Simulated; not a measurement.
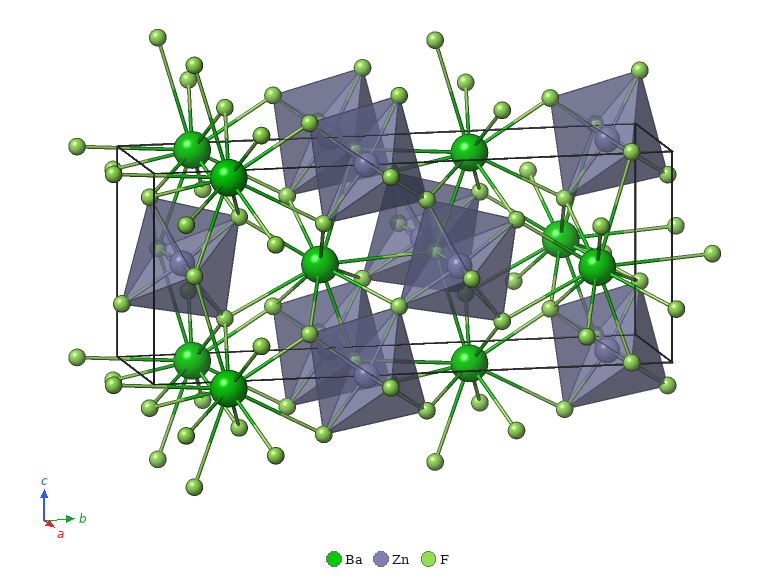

View slightly off an axis, drawn as a polyhedral model. Thin lines show the conventional unit cell, with boundary atoms drawn in all their periodic places. Some neighbours outside the box are added.

Cell parameters: a = 4.214 Å, b = 14.314 Å, c = 5.763 Å, α = 90.00°, β = 90.00°, γ = 90.00°.

A stick is drawn for Ba–F up to 3.43 Å, F–Zn up to 2.33 Å (cut-off distances).

The composition is BaZnF4.

### Give the crystal system and centring.

Base-centred orthorhombic.

### What is the coordination of Zn?

Each Zn has six F in a distorted octahedral arrangement at about 2.0 to 2.1 Å.

### What does the coordination shell of Ba look like?

Each Ba has eleven F at about 2.6 to 3.3 Å.

### Describe the bonded network.

With all bonds counted the structure is a three-dimensional framework. Leaving out the bonds to Ba, what remains is ZnF4 layers parallel to (010).

### State the type of polyhedra and their mode of sharing.

The polyhedra are ZnF6 octahedra; they share corners.

The structure comes from a structure listed in the Materials Project. Earlier steps of the study may have refined or changed the cell and positions. A calculation with the program used it as input.

The r2SCAN+rVV10 single point behind this (12 atoms in its input) took 54 s on one NVIDIA H100 GPU, with 2 threads of AMD EPYC 7R13 (Zen 3). The host was shared with other jobs. The program was a development build.
